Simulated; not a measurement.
## Two runs on CuO

System: CuO (Cccm, 4 atoms in the cell).
Method of the first run: DFT PBE+U, scalar-relativistic, plane waves, PAW, Ueff = 4 eV on Cu d, no spin polarisation.

The structure derives from a Materials Project entry. Text and figures count atoms from 1; the logs count them from 0 in places.

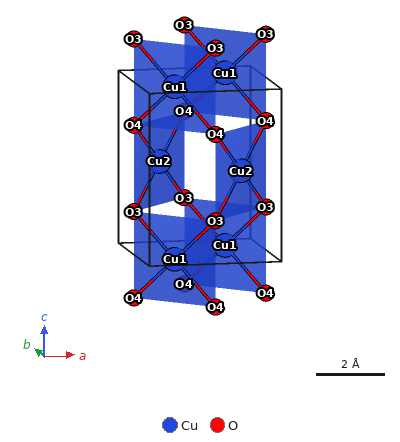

Fig. 1: The structure as given in the input (polyhedral view of the cell 2 times as large as that of the calculation, set on its symmetry axes, seen slightly off an axis; polyhedra are completed across the faces of the cell; atoms are numbered from 1 in the order of the input).

**Input file, the first run**
```yaml
crystal:
  lattice:
    - [1.990968, -2.15355, 0.0]
    - [1.990968, 2.15355, 0.0]
    - [0.0, 0.0, 5.155928]
  atoms:
    - { symbol: Cu, position: [0.0, 0.5, 0.0] }
    - { symbol: Cu, position: [0.5, 0.0, 0.5] }
    - { symbol: O, position: [0.5, 0.5, 0.25] }
    - { symbol: O, position: [0.5, 0.5, 0.75] }
basis:
  ecutwfc: 420
  fft_grid_basis: typed
kpoints:
  mp_grid: { grid: [10, 10, 6] }
hamiltonian:
  xc: pbe
  hubbard: { sites: [{ species: Cu, l: d, u_eff: 4.0 }] }
scf:
  occupations: { method: gaussian, width: 0.05 }
output:
  forces: true
  stress: true
  eigenvalues: true
  bader: true
  write_density: true
  volumetric_format: npy
  elf: true
```

Launched with:
```bash
dft run input.yaml --threads 1 --pin off --max-ram 2560MiB --backend cpu --events-out ev --progress --plain --runs-dir out
```

Hardware: 1 thread of Intel Xeon (Granite Rapids), 192 GiB of memory available, shared host.

**Output, shortened to warnings, some set-up lines, iterations and results (the first run)**
```
Basis set: ecut = 420 eV, 841 PW (Γ), exchange–correlation on 40×40×72 points (8 copies of the dense FFT grid, shifted against one another)
Symmetry: 8 space group operations
k-points: 124 of 600
Initial density: superposition of atomic densities (chi_scale 0.1, normalization cell, long waves of neutral atoms under a Hubbard term (reshape's long-wave potential 0.00 eV rms, cloud 1.98 Å wide))
[...]
SCF iter   1: F=—  HF=-14380.470746 eV  |F-HF|=—  |Δ(HF+E_count)|=         —  Δρ=7.09e-2  dr2=1.44e0  ethr=2.86e-3  ⟨swp⟩=1.0  Hψ=17713  notcnv=0
SCF iter   2: F=—  HF=-14380.632525 eV  |F-HF|=—  |Δ(HF+E_count)|=   1.62e-1  Δρ=6.33e-2  dr2=8.06e-1  ethr=2.86e-3  ⟨swp⟩=2.4  Hψ=6132  notcnv=0
SCF iter   3: F=—  HF=-14380.612506 eV  |F-HF|=—  |Δ(HF+E_count)|=   2.00e-2  Δρ=2.11e-2  dr2=5.38e-2  ethr=1.61e-3  ⟨swp⟩=2.1  Hψ=6763  notcnv=0  defer=81
SCF iter   4: F=—  HF=-14380.742870 eV  |F-HF|=—  |Δ(HF+E_count)|=   1.30e-1  Δρ=1.96e-2  dr2=7.88e-2  ethr=1.08e-4  ⟨swp⟩=2.0  Hψ=6539  notcnv=0  defer=81
SCF iter   5: F=—  HF=-14380.750533 eV  |F-HF|=—  |Δ(HF+E_count)|=   7.66e-3  Δρ=2.14e-3  dr2=1.61e-3  ethr=1.08e-4  ⟨swp⟩=2.0  Hψ=6517  notcnv=0  defer=81
SCF iter   6: F=—  HF=-14380.751825 eV  |F-HF|=—  |Δ(HF+E_count)|=   1.29e-3  Δρ=1.25e-3  dr2=4.08e-4  ethr=3.23e-6  ⟨swp⟩=2.0  Hψ=6202  notcnv=0  defer=81
SCF iter   7: F=—  HF=-14380.752149 eV  |F-HF|=—  |Δ(HF+E_count)|=   3.24e-4  Δρ=3.28e-4  dr2=5.41e-5  ethr=8.16e-7  ⟨swp⟩=2.5  Hψ=5355  notcnv=0  defer=81
SCF iter   8: F=—  HF=-14380.752199 eV  |F-HF|=—  |Δ(HF+E_count)|=   5.04e-5  Δρ=9.23e-5  dr2=5.20e-6  ethr=1.08e-7  ⟨swp⟩=2.0  Hψ=5437  notcnv=0  defer=81
SCF iter   9: F=—  HF=-14380.752203 eV  |F-HF|=—  |Δ(HF+E_count)|=   4.36e-6  Δρ=2.68e-5  dr2=3.06e-7  ethr=1.04e-8  ⟨swp⟩=2.0  Hψ=5612  notcnv=0  defer=81
SCF iter  10: F=-14380.752204 eV  HF=-14380.752204 eV  |F-HF|=7.07e-9  |Δ(HF+E_count)|=   1.05e-7  Δρ=5.00e-6  dr2=9.58e-9  ethr=2.00e-10  ⟨swp⟩=7.0  Hψ=14959  notcnv=0
SCF 1 converged in 10 iterations: F = -14380.752204 eV  dr2 = 9.58e-9
SCF converged after 10 iterations
Free energy (F): -14380.752204 eV
Harris-Foulkes:  -14380.752204 eV  (|F-HF|=7.07e-9)
Internal energy: -14380.748720 eV  (E = F + TS)
E sigma→0 (E₀):  -14380.750462 eV
Entropy (-TS):   -0.003484 eV (-0.871 meV/atom)
Fermi energy:    10.474998 eV
--- Per-component energies (eV) ---
  E_band       = -946.716188
  E_kinetic    = 943.029910
  E_local      = -10161.479103  (includes V_loc(G=0)·N_el)
  E_nonlocal   = 884.179178
  E_hartree    = 4408.222005
  E_xc         = -322.971652
  E_vxc        = -414.507614  (∫ρ·V_xc dr)
  E_hubbard    = 1.679852  (on-site DFT+U / exact-exchange correction)
  E_vhub       = -34.604701  (the Hubbard potential's part of the band-sum identity)
  E_paw        = -3644.510685  (= ΣΔE_a)
  E_vpaw       = -979.777844  (= ΣTr[D̂ρ^β])
  E_aug_tail   = 0.005590  (compensation charges beyond the density's cutoff)
  E_ewald      = -6488.903815
  E_smearing   = -0.003484  (= −TS)
  E_closure    = -0.000000  (closes the sum)
  Σ components = -14380.752204   (vs F -14380.752204, Δ=0.00e0)
--- Forces (eV/Å), atoms counted from 1 ---
  atom   1  Cu    -0.00000000    -0.00000000    -0.00000000
  atom   2  Cu     0.00000000     0.00000000     0.00000000
  atom   3  O      0.00000000     0.00000000     0.00000000
  atom   4  O      0.00000000     0.00000000    -0.00000000
  max |Σ_I F_I| component: 6.31e-30 eV/Å
--- Stress (GPa, compression-positive) ---
        3.373161      -0.000000       0.000000
       -0.000000       2.911184       0.000000
        0.000000       0.000000       4.031194
  P = ⅓ Tr σ = 3.4385 GPa (34.385 kbar)
Occupation matrices written to [file]
--- Bader charges: 4 sites ---
  site symbol  charge [e]  shift [e]
     0     Cu      0.9335     0.0062
     1     Cu      0.9335     0.0062
     2      O     -0.9335     0.0062
     3      O     -0.9335     0.0062
  estimated error of the sums over rays = 2.5e-4 e
```

The second run used a changed input.

**The two runs side by side**

```csv
quantity,the first run,the second run
outcome,converged,converged
free energy per atom (eV),−3595.1881,−3595.6388
"energy per atom, smearing taken to zero (eV)",−3595.1876,−3595.6384
gap on the mesh (eV),0.00,0.00
pressure (GPa),3.44,1.39
largest force (eV/Å),0.000,0.000
SCF iterations,10,7
irreducible k-points,124,124
plane waves at Γ,841,841
wall time (shared host),27 s,23 s
```

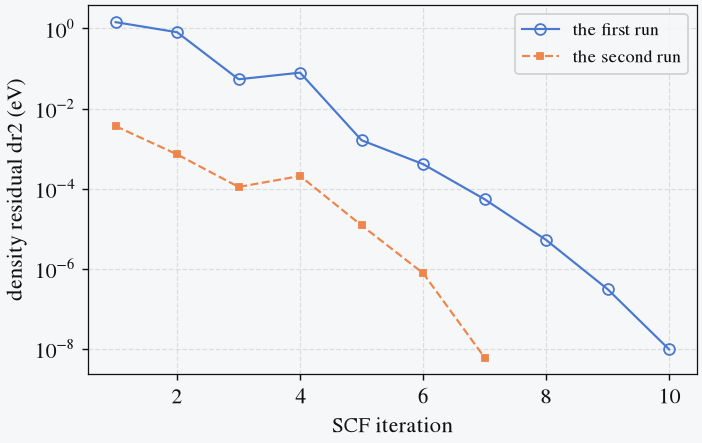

Fig. 2: Convergence of the two runs: density residual dr2 against the SCF iteration. The first run takes 10 iterations in all, and the second run takes 7.

What was changed in the input?

The change (lines with − go, lines with + come):
```diff
-  hubbard: { sites: [{ species: Cu, l: d, u_eff: 4.0 }] }
-  elf: true
```

The total energies belong to different models, so their difference says nothing on which is more stable or more accurate. The pressure goes from 3.44 to 1.39 GPa. The SCF takes 7 iterations against 10. The two runs start from different initial densities, which also moves the count.

**Output, shortened to warnings, some set-up lines, iterations and results (the second run)**
```
Basis set: ecut = 420 eV, 841 PW (Γ), exchange–correlation on 40×40×72 points (8 copies of the dense FFT grid, shifted against one another)
Symmetry: 8 space group operations
k-points: 124 of 600
Initial density: superposition of atomic densities (neutral atoms: chi_scale 0, normalization atom), corrected by the library's trained network
[...]
SCF iter   1: F=—  HF=-14382.555620 eV  |F-HF|=—  |Δ(HF+E_count)|=         —  Δρ=5.14e-3  dr2=3.63e-3  ethr=1.77e-3  ⟨swp⟩=5.6  Hψ=13369  notcnv=0
SCF iter   2: F=—  HF=-14382.555486 eV  |F-HF|=—  |Δ(HF+E_count)|=   1.34e-4  Δρ=1.67e-3  dr2=7.14e-4  ethr=7.27e-6  ⟨swp⟩=2.0  Hψ=6673  notcnv=0
SCF iter   3: F=—  HF=-14382.555378 eV  |F-HF|=—  |Δ(HF+E_count)|=   1.08e-4  Δρ=5.67e-4  dr2=1.10e-4  ethr=1.43e-6  ⟨swp⟩=2.6  Hψ=6074  notcnv=0
SCF iter   4: F=—  HF=-14382.555403 eV  |F-HF|=—  |Δ(HF+E_count)|=   2.53e-5  Δρ=8.89e-4  dr2=2.06e-4  ethr=2.21e-7  ⟨swp⟩=2.0  Hψ=6746  notcnv=0
SCF iter   5: F=—  HF=-14382.555353 eV  |F-HF|=—  |Δ(HF+E_count)|=   4.99e-5  Δρ=2.18e-4  dr2=1.20e-5  ethr=2.21e-7  ⟨swp⟩=2.3  Hψ=5612  notcnv=0
SCF iter   6: F=—  HF=-14382.555209 eV  |F-HF|=—  |Δ(HF+E_count)|=   1.44e-4  Δρ=4.86e-5  dr2=7.69e-7  ethr=2.40e-8  ⟨swp⟩=2.0  Hψ=4550  notcnv=0
SCF iter   7: F=-14382.555209 eV  HF=-14382.555209 eV  |F-HF|=5.18e-10  |Δ(HF+E_count)|=   1.32e-7  Δρ=5.15e-6  dr2=5.98e-9  ethr=2.00e-10  ⟨swp⟩=4.8  Hψ=14952  notcnv=0
SCF 1 converged in 7 iterations: F = -14382.555209 eV  dr2 = 5.98e-9
SCF converged after 7 iterations
Free energy (F): -14382.555209 eV
Harris-Foulkes:  -14382.555209 eV  (|F-HF|=5.18e-10)
Internal energy: -14382.551664 eV  (E = F + TS)
E sigma→0 (E₀):  -14382.553436 eV
Entropy (-TS):   -0.003545 eV (-0.886 meV/atom)
Fermi energy:    10.912416 eV
--- Per-component energies (eV) ---
  E_band       = -925.011891
  E_kinetic    = 941.559432
  E_local      = -10139.735627  (includes V_loc(G=0)·N_el)
  E_nonlocal   = 876.005565
  E_hartree    = 4389.336139
  E_xc         = -323.464927
  E_vxc        = -415.160941  (∫ρ·V_xc dr)
  E_paw        = -3637.354039  (= ΣΔE_a)
  E_vpaw       = -966.351508  (= ΣTr[D̂ρ^β])
  E_aug_tail   = 0.005607  (compensation charges beyond the density's cutoff)
  E_ewald      = -6488.903815
  E_smearing   = -0.003545  (= −TS)
  E_closure    = -0.000000  (closes the sum)
  Σ components = -14382.555209   (vs F -14382.555209, Δ=0.00e0)
--- Forces (eV/Å), atoms counted from 1 ---
  atom   1  Cu     0.00000000     0.00000000     0.00000000
  atom   2  Cu    -0.00000000     0.00000000     0.00000000
  atom   3  O      0.00000000     0.00000000     0.00000000
  atom   4  O      0.00000000     0.00000000    -0.00000000
  max |Σ_I F_I| component: 2.52e-29 eV/Å
--- Stress (GPa, compression-positive) ---
        1.921097      -0.000000       0.000000
       -0.000000       0.853436       0.000000
        0.000000       0.000000       1.391421
  P = ⅓ Tr σ = 1.3887 GPa (13.887 kbar)
--- Bader charges: 4 sites ---
  site symbol  charge [e]  shift [e]
     0     Cu      0.9758     0.0063
     1     Cu      0.9758     0.0063
     2      O     -0.9758     0.0063
     3      O     -0.9758     0.0063
  estimated error of the sums over rays = 2.4e-4 e
```

For both runs: The run has no spin polarisation, so a magnetic state may lie lower.
